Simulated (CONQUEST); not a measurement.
## PbO: geometry relaxation (part 1 of 3)

System: PbO (P1, 4 atoms in the cell).
Method: Kohn-Sham DFT of a periodic cell, AM05, PseudoDojo NC PBEsol, no spin polarisation (CONQUEST 1.3).

The structure derives from an entry of the Crystallography Open Database.

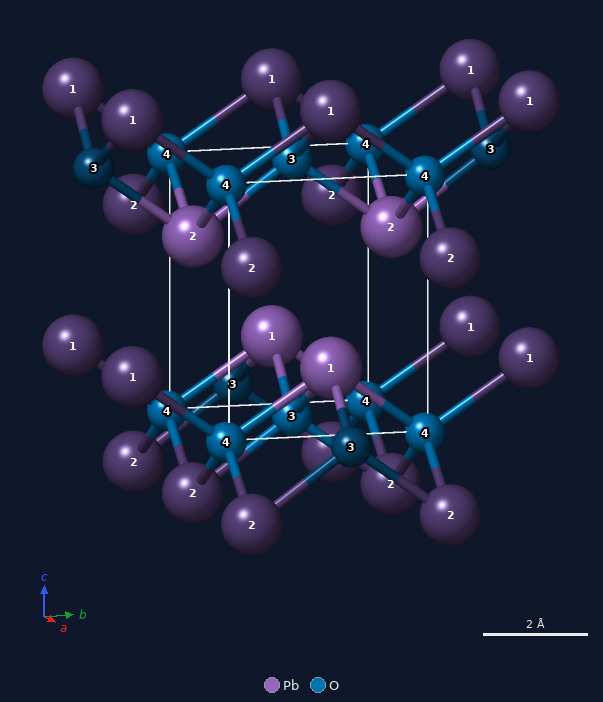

Fig. 1: The starting structure (ball-and-stick view of the cell of the calculation, seen slightly off an axis; neighbours outside the cell are drawn fainter; atoms are numbered from 1 in the order of the input).

Input file:
```
IO.Title PbO
IO.Coordinates coords.dat
IO.FractionalAtomicCoords F
IO.Iprint 2
IO.Iprint_init 1
General.NumberOfSpecies 2
General.PseudopotentialType hamann
General.FunctionalType -120135
General.DifferentFunctional T
AtomMove.TypeOfRun cg
Grid.GridCutoff 120
DM.SolutionMethod diagon
Diag.MPMesh T
Diag.GammaCentred T
Diag.MPMeshX 3
Diag.MPMeshY 3
Diag.MPMeshZ 3
Diag.kT 0.00734986
minE.SCTolerance 1e-7
SC.MaxIters 100
IO.AtomChargeOutput T
SC.MaxPulay 8
AtomMove.NumSteps 25
AtomMove.WriteExtXYZ T
AtomMove.OutputFreq 1
AtomMove.WriteXSF F
IO.Iprint_SC 1
IO.Iprint_DM 1
AtomMove.MaxForceTol 5e-4
AtomMove.OptCell T
AtomMove.OptCellMethod 1
AtomMove.StressTolerance 0.2
AtomMove.CGLineMin safe
%block ChemicalSpeciesLabel
1 207.200 Pb
2 16.000 O
%endblock
```

Hardware: 1 thread of Intel Xeon (Sapphire Rapids), 64 GiB of memory available, shared host.

Run as:
```bash
OMP_NUM_THREADS=1 Conquest
```

Output:
```
Simulation cell dimensions:     7.5400 a0 x     7.5400 a0 x     9.4675 a0

      Atomic coordinates (a0)
         Atom         X         Y         Z  Species
            1    0.3744    3.7641    2.5596        1
            2    3.7567    7.2966    6.9441        1
            3    3.7768    3.5201    0.1654        2
            4    7.4226    7.4748    9.3878        2

         Monkhorst-Pack mesh:   3 x   3 x   3 gamma-centred
        This calculation includes non-local pseudopotentials,
         with a maximum core radius of      7.54117217

    Job title: PbO
    Job to be run: CG cell relaxation

    Ground state search:
      Support functions represented with PAO basis
      1:1 PAO to SF mapping
      Non-spin-polarised electrons
      Solving for the K matrix using diagonalisation
      Using Fermi-Dirac smearing

    Integration grid size:     40 x   40 x   48

    Integration grid spacing:  0.189 a0 x 0.189 a0 x 0.197 a0

    Number of species:  2
    --------------------------------------------------------
    |   #  mass (au)  Charge (e)  SF Rad (a0)  NSF  Label  |
    --------------------------------------------------------
    |   1    207.200      14.000        7.890    9  Pb     |
    |   2     16.000       6.000        5.128    4  O      |
    --------------------------------------------------------
          SCF tolerance:                 0.00000010
          SCF iterations:               100

    LibXC version:  6. 2. 2
    Using the GGA functional Armiento & Mattsson 05
    Using the GGA functional Armiento & Mattsson 05
    Minimum blocs/proc is     1200. Maximum blocs/proc is     1200
    set_atom_dens: In set_atomic_density, electrons :      40.000000000000

    Screened ion int: energy:    -133.123897342651 Ha

    cell_cg_run: starting relaxation with safemin line minimisation
    cell_cg_run: tolerance:   0.2000 GPa Maximum steps:   25
          Harris-Foulkes Energy            :      -173.367631269214002 Ha
          Free Energy (E-TS)               :      -173.367643099783322 Ha
          Harris-Foulkes Energy            :      -173.346739203195284 Ha
          Free Energy (E-TS)               :      -173.353785457956036 Ha
          Harris-Foulkes Energy            :      -173.194935560081262 Ha
          Free Energy (E-TS)               :      -173.195091292515713 Ha
          Harris-Foulkes Energy            :      -173.185747406429954 Ha
          Free Energy (E-TS)               :      -173.186143359003353 Ha
          Harris-Foulkes Energy            :      -173.186630656817442 Ha
          Free Energy (E-TS)               :      -173.187098908505760 Ha
          Harris-Foulkes Energy            :      -173.184864261065684 Ha
          Free Energy (E-TS)               :      -173.185155424833965 Ha
          Harris-Foulkes Energy            :      -173.184678708883268 Ha
          Free Energy (E-TS)               :      -173.184996498290019 Ha
          Harris-Foulkes Energy            :      -173.184668935336077 Ha
          Free Energy (E-TS)               :      -173.184992852890787 Ha
          Harris-Foulkes Energy            :      -173.184670130019413 Ha
          Free Energy (E-TS)               :      -173.184992666863707 Ha
          Harris-Foulkes Energy            :      -173.184670128836160 Ha
          Free Energy (E-TS)               :      -173.184992663769208 Ha
          Harris-Foulkes Energy            :      -173.184670098084467 Ha
          Free Energy (E-TS)               :      -173.184992598489231 Ha
      PulayMixSC: Reached SCF tolerance of  0.12600E-07 after     11 iterations
      | Number of electrons      =        40.000026
      | GS Energy as E-(1/2)TS   =      -173.184831348286849 Ha
      | Free Energy as E-TS      =      -173.184992598489231 Ha
      |* Harris-Foulkes energy   =      -173.184670098084467 Ha
      |* DFT total energy        =      -173.184670098083046 Ha

      force: Forces on atoms (Ha/a0)
      force:  Atom   X              Y              Z
      force:     1  -0.0312506649  -0.0062317187  -0.0179045746
      force:     2   0.0016570489   0.0048771770   0.0279588266
      force:     3   0.0160394218   0.0063969559  -0.0173098448
      force:     4   0.0136979872  -0.0059208723   0.0079713059

      force: Maximum force :        0.03125066(Ha/a0) on atom         1 in x direction
      force: Force Residual:        0.02751495 Ha/a0
      force: Total stress:         -4.41802338     0.79812679     1.99916857 GPa
      force: Average pressure:      0.54024268 GPa

      get_E_and_F: Change in energy during last step of electronic optimisation:  0.30752E-07

    GeomOpt - Iter:    0 MaxStr:   4.41802338 GPa H:    -173.18467010 Ha dH:   0.00000000Ha

      safemin_cell: seeking bracketing triplet of points

          Harris-Foulkes Energy            :      -173.185351225888070 Ha
          Free Energy (E-TS)               :      -173.185666950699527 Ha
          Harris-Foulkes Energy            :      -173.185341813760118 Ha
          Free Energy (E-TS)               :      -173.185656674965344 Ha
          Harris-Foulkes Energy            :      -173.185338319478035 Ha
          Free Energy (E-TS)               :      -173.185655651193258 Ha
          Harris-Foulkes Energy            :      -173.185338947542363 Ha
          Free Energy (E-TS)               :      -173.185654727771606 Ha
          Harris-Foulkes Energy            :      -173.185339543527476 Ha
          Free Energy (E-TS)               :      -173.185655009181914 Ha
          Harris-Foulkes Energy            :      -173.185339241950999 Ha
          Free Energy (E-TS)               :      -173.185655107939056 Ha
          Harris-Foulkes Energy            :      -173.185339176488213 Ha
          Free Energy (E-TS)               :      -173.185654996388678 Ha
      PulayMixSC: Reached SCF tolerance of  0.27876E-07 after      7 iterations
      | Number of electrons      =        40.000029
      | GS Energy as E-(1/2)TS   =      -173.185497086438431 Ha
      | Free Energy as E-TS      =      -173.185654996388678 Ha
      |* Harris-Foulkes energy   =      -173.185339176488213 Ha
      |* DFT total energy        =      -173.185339176485286 Ha
      get_E_and_F: Change in energy during last step of electronic optimisation:  0.65463E-07
          Harris-Foulkes Energy            :      -173.185630957635993 Ha
          Free Energy (E-TS)               :      -173.185943562441196 Ha
          Harris-Foulkes Energy            :      -173.185628186910662 Ha
          Free Energy (E-TS)               :      -173.185940513798016 Ha
          Harris-Foulkes Energy            :      -173.185626962062315 Ha
          Free Energy (E-TS)               :      -173.185940177010764 Ha
          Harris-Foulkes Energy            :      -173.185627549164963 Ha
          Free Energy (E-TS)               :      -173.185940260650000 Ha
          Harris-Foulkes Energy            :      -173.185627851428791 Ha
          Free Energy (E-TS)               :      -173.185940389382807 Ha
          Harris-Foulkes Energy            :      -173.185627688245546 Ha
          Free Energy (E-TS)               :      -173.185940422140618 Ha
          Harris-Foulkes Energy            :      -173.185627655140820 Ha
          Free Energy (E-TS)               :      -173.185940365618194 Ha
      PulayMixSC: Reached SCF tolerance of  0.13619E-07 after      7 iterations
      | Number of electrons      =        40.000027
      | GS Energy as E-(1/2)TS   =      -173.185784010379507 Ha
      | Free Energy as E-TS      =      -173.185940365618194 Ha
      |* Harris-Foulkes energy   =      -173.185627655140820 Ha
      |* DFT total energy        =      -173.185627655140138 Ha
      get_E_and_F: Change in energy during last step of electronic optimisation:  0.33105E-07
          Harris-Foulkes Energy            :      -173.186018739971132 Ha
          Free Energy (E-TS)               :      -173.186326921637914 Ha
          Harris-Foulkes Energy            :      -173.186013236994370 Ha
          Free Energy (E-TS)               :      -173.186321131873541 Ha
          Harris-Foulkes Energy            :      -173.186011340365752 Ha
          Free Energy (E-TS)               :      -173.186320287597709 Ha
          Harris-Foulkes Energy            :      -173.186011406343539 Ha
          Free Energy (E-TS)               :      -173.186319783044013 Ha
          Harris-Foulkes Energy            :      -173.186011634363922 Ha
          Free Energy (E-TS)               :      -173.186319744941471 Ha
          Harris-Foulkes Energy            :      -173.186011589152770 Ha
          Free Energy (E-TS)               :      -173.186319984822575 Ha
          Harris-Foulkes Energy            :      -173.186011540275302 Ha
          Free Energy (E-TS)               :      -173.186319901729178 Ha
      PulayMixSC: Reached SCF tolerance of  0.21256E-07 after      7 iterations
      | Number of electrons      =        40.000027
      | GS Energy as E-(1/2)TS   =      -173.186165721002254 Ha
      | Free Energy as E-TS      =      -173.186319901729178 Ha
      |* Harris-Foulkes energy   =      -173.186011540275302 Ha
      |* DFT total energy        =      -173.186011540273398 Ha
      get_E_and_F: Change in energy during last step of electronic optimisation:  0.48877E-07
          Harris-Foulkes Energy            :      -173.186481991928815 Ha
          Free Energy (E-TS)               :      -173.186784365752800 Ha
          Harris-Foulkes Energy            :      -173.186469385327001 Ha
          Free Energy (E-TS)               :      -173.186771623561299 Ha
          Harris-Foulkes Energy            :      -173.186466932502924 Ha
          Free Energy (E-TS)               :      -173.186769998477502 Ha
          Harris-Foulkes Energy            :      -173.186466759458540 Ha
          Free Energy (E-TS)               :      -173.186769515255094 Ha
          Harris-Foulkes Energy            :      -173.186467046513371 Ha
          Free Energy (E-TS)               :      -173.186769498493845 Ha
          Harris-Foulkes Energy            :      -173.186466586025404 Ha
          Free Energy (E-TS)               :      -173.186769356444074 Ha
          Harris-Foulkes Energy            :      -173.186466508207047 Ha
          Free Energy (E-TS)               :      -173.186769224378480 Ha
      PulayMixSC: Reached SCF tolerance of  0.31989E-07 after      7 iterations
      | Number of electrons      =        40.000026
      | GS Energy as E-(1/2)TS   =      -173.186617866292750 Ha
      | Free Energy as E-TS      =      -173.186769224378480 Ha
      |* Harris-Foulkes energy   =      -173.186466508207047 Ha
      |* DFT total energy        =      -173.186466508203011 Ha
      get_E_and_F: Change in energy during last step of electronic optimisation:  0.77818E-07
          Harris-Foulkes Energy            :      -173.186932699269022 Ha
          Free Energy (E-TS)               :      -173.187228291069033 Ha
          Harris-Foulkes Energy            :      -173.186904237166004 Ha
          Free Energy (E-TS)               :      -173.187200313774980 Ha
          Harris-Foulkes Energy            :      -173.186901712305968 Ha
          Free Energy (E-TS)               :      -173.187197237133319 Ha
          Harris-Foulkes Energy            :      -173.186899576291921 Ha
          Free Energy (E-TS)               :      -173.187195782761080 Ha
          Harris-Foulkes Energy            :      -173.186899496479555 Ha
          Free Energy (E-TS)               :      -173.187196032820424 Ha
          Harris-Foulkes Energy            :      -173.186899227655431 Ha
          Free Energy (E-TS)               :      -173.187195530863278 Ha
          Harris-Foulkes Energy            :      -173.186899624565484 Ha
          Free Energy (E-TS)               :      -173.187195925921515 Ha
      PulayMixSC: Reached SCF tolerance of  0.45712E-07 after      7 iterations
      | Number of electrons      =        40.000026
      | GS Energy as E-(1/2)TS   =      -173.187047775243485 Ha
      | Free Energy as E-TS      =      -173.187195925921515 Ha
      |* Harris-Foulkes energy   =      -173.186899624565484 Ha
      |* DFT total energy        =      -173.186899624558436 Ha
      get_E_and_F: Change in energy during last step of electronic optimisation: -0.39691E-06
          Harris-Foulkes Energy            :      -173.187102213356695 Ha
          Free Energy (E-TS)               :      -173.187392926985837 Ha
          Harris-Foulkes Energy            :      -173.187039581405116 Ha
          Free Energy (E-TS)               :      -173.187332546675947 Ha
          Harris-Foulkes Energy            :      -173.187039544383026 Ha
          Free Energy (E-TS)               :      -173.187327804592627 Ha
          Harris-Foulkes Energy            :      -173.187030772402153 Ha
          Free Energy (E-TS)               :      -173.187322479145621 Ha
          Harris-Foulkes Energy            :      -173.187029744909665 Ha
          Free Energy (E-TS)               :      -173.187322638062653 Ha
          Harris-Foulkes Energy            :      -173.187030207044756 Ha
          Free Energy (E-TS)               :      -173.187322508709855 Ha
          Harris-Foulkes Energy            :      -173.187030079415081 Ha
          Free Energy (E-TS)               :      -173.187322308179375 Ha
      PulayMixSC: Reached SCF tolerance of  0.80586E-07 after      7 iterations
      | Number of electrons      =        40.000027
      | GS Energy as E-(1/2)TS   =      -173.187176193797228 Ha
      | Free Energy as E-TS      =      -173.187322308179375 Ha
      |* Harris-Foulkes energy   =      -173.187030079415081 Ha
      |* DFT total energy        =      -173.187030079389331 Ha
      get_E_and_F: Change in energy during last step of electronic optimisation:  0.12763E-06
          Harris-Foulkes Energy            :      -173.186370966869191 Ha
          Free Energy (E-TS)               :      -173.186666549740806 Ha
          Harris-Foulkes Energy            :      -173.186237260154229 Ha
          Free Energy (E-TS)               :      -173.186541463561213 Ha
          Harris-Foulkes Energy            :      -173.186258026807764 Ha
          Free Energy (E-TS)               :      -173.186544719948017 Ha
          Harris-Foulkes Energy            :      -173.186218536771378 Ha
          Free Energy (E-TS)               :      -173.186517177243758 Ha
          Harris-Foulkes Energy            :      -173.186217002397854 Ha
          Free Energy (E-TS)               :      -173.186516861675983 Ha
          Harris-Foulkes Energy            :      -173.186217115293942 Ha
          Free Energy (E-TS)               :      -173.186516865755408 Ha
          Harris-Foulkes Energy            :      -173.186216907378650 Ha
          Free Energy (E-TS)               :      -173.186516552277993 Ha
          Harris-Foulkes Energy            :      -173.186216893552825 Ha
          Free Energy (E-TS)               :      -173.186516531738818 Ha
      PulayMixSC: Reached SCF tolerance of  0.29476E-07 after      8 iterations
      | Number of electrons      =        40.000028
      | GS Energy as E-(1/2)TS   =      -173.186366712645821 Ha
      | Free Energy as E-TS      =      -173.186516531738818 Ha
      |* Harris-Foulkes energy   =      -173.186216893552825 Ha
      |* DFT total energy        =      -173.186216893546373 Ha
      get_E_and_F: Change in energy during last step of electronic optimisation:  0.13826E-07

      safemin_cell: Interpolating minimum

          Harris-Foulkes Energy            :      -173.187256826800933 Ha
          Free Energy (E-TS)               :      -173.187555051323415 Ha
          Harris-Foulkes Energy            :      -173.187094616747146 Ha
          Free Energy (E-TS)               :      -173.187383290637513 Ha
          Harris-Foulkes Energy            :      -173.187080947430559 Ha
          Free Energy (E-TS)               :      -173.187387616996887 Ha
          Harris-Foulkes Energy            :      -173.187056869985838 Ha
          Free Energy (E-TS)               :      -173.187350602964955 Ha
          Harris-Foulkes Energy            :      -173.187057761610959 Ha
          Free Energy (E-TS)               :      -173.187350078656806 Ha
          Harris-Foulkes Energy            :      -173.187057438851411 Ha
          Free Energy (E-TS)               :      -173.187349972934555 Ha
          Harris-Foulkes Energy            :      -173.187057202665358 Ha
          Free Energy (E-TS)               :      -173.187349840463270 Ha
          Harris-Foulkes Energy            :      -173.187057221761563 Ha
          Free Energy (E-TS)               :      -173.187349872347028 Ha
      PulayMixSC: Reached SCF tolerance of  0.55620E-07 after      8 iterations
      | Number of electrons      =        40.000028
      | GS Energy as E-(1/2)TS   =      -173.187203547054281 Ha
      | Free Energy as E-TS      =      -173.187349872347028 Ha
      |* Harris-Foulkes energy   =      -173.187057221761563 Ha
      |* DFT total energy        =      -173.187057221737689 Ha

      force: Forces on atoms (Ha/a0)
      force:  Atom   X              Y              Z
      force:     1  -0.0243065432  -0.0070037687  -0.0200773904
      force:     2   0.0046635326   0.0050191779   0.0275915209
      force:     3   0.0085207193   0.0050965536  -0.0083718943
      force:     4   0.0102613513  -0.0041928888   0.0005353885

      force: Maximum force :        0.02759152(Ha/a0) on atom         2 in z direction
      force: Force Residual:        0.02314640 Ha/a0
      force: Total stress:          1.34050979     1.52107585     2.46429042 GPa
      force: Average pressure:     -1.77529202 GPa

      get_E_and_F: Change in energy during last step of electronic optimisation: -0.19096E-07
      safemin_cell: exit after    8 iterations with enthalpy     -173.1870572218 Ha

    cell_cg_run: simulation cell dimensions:
           7.93276 a0 x      7.46905 a0 x      9.28980 a0

    GeomOpt - Iter:    1 MaxStr:   2.46429042 GPa H:    -173.18705722 Ha dH:  -0.00238712Ha

    Maximum stress:                2.46429042 GPa
    Stress tolerance:              0.20000000 GPa
    Change in stress:              0.93222363 GPa
    Enthalpy change:              -0.00238712 Ha
    Enthalpy tolerance:            0.00001000 Ha
```
